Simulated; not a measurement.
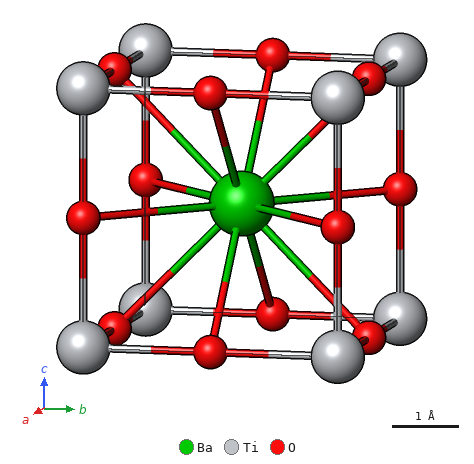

We look at a ball-and-stick model of the crystal slightly off an axis. Thin lines show the conventional unit cell, with boundary atoms drawn in all their periodic places.

BaTiO$_{3}$, cubic perovskite, space group Pm-3m (No. 221), a = 3.994 Å, b = 3.994 Å, c = 3.994 Å, α = 90.00°, β = 90.00°, γ = 90.00°. It derives from a structure as deposited in the Crystallography Open Database. Earlier steps of the study may have refined or changed the cell and positions. It was run through an electronic-structure code as a DFT input.

This one geometry was computed with an electronic-structure code (DFT, plane waves, PAW) at six levels of theory: HSE06, LDA, PBE with spin-orbit coupling, r2SCAN, PBE and r2SCAN0. It was relaxed beforehand with r2SCAN.

Which level gives the highest pressure at this volume, and what does that say about its equilibrium volume?

Highest: PBE with spin-orbit coupling (3.2 GPa) and PBE (3.2 GPa), which points to the largest equilibrium volume. Lowest, with the smallest volume: LDA (-8.0 GPa). Levels within 0.5 GPa of each other can't be told apart.

How does the band gap change with the level of theory?

LDA: a gap of 1.74 eV, indirect; PBE with spin-orbit coupling: a gap of 1.81 eV, indirect; PBE: a gap of 1.82 eV, indirect; r2SCAN: a gap of 2.17 eV, indirect; HSE06: a gap of 3.21 eV, indirect; r2SCAN0: a gap of 4.24 eV, indirect.

Collect the results in a table.

| level | cutoff (eV) | k-mesh of the run's cell | gap (eV) | pressure (GPa) |
| --- | --- | --- | --- | --- |
| HSE06 | 420 | 4×4×4 | 3.21 | -2.3 |
| LDA | 420 | 6×6×6 | 1.74 | -8.0 |
| PBE with spin-orbit coupling | 420 | 6×6×6 | 1.81 | 3.2 |
| r2SCAN | 500 | 6×6×6 | 2.17 | 0.0 |
| PBE | 420 | 6×6×6 | 1.82 | 3.2 |
| r2SCAN0 | 500 | 4×4×4 | 4.24 | -3.9 |

Gaps are taken on the k-mesh, the band path or extra points of each run.

Time and hardware: 6 timed runs behind this (inputs of 5 atoms) needed 1.7 s to 4.5 min of wall time each (median 47 s), on 2 threads of AMD EPYC 7R13 (Zen 3), plus one NVIDIA H100 GPU for 3 of the runs. Among them: LDA single point, 1.7 s on 2 threads; PBE band structure, 2.4 s on 2 threads; r2SCAN single point, 3.6 s on 2 threads; HSE06 single point, 2 min on one NVIDIA H100 GPU, with 2 threads; r2SCAN0 single point, 4.5 min on one NVIDIA H100 GPU, with 2 threads. Each time covers all that its run computed. The hosts were shared, so the times are rough. The program was a development build.
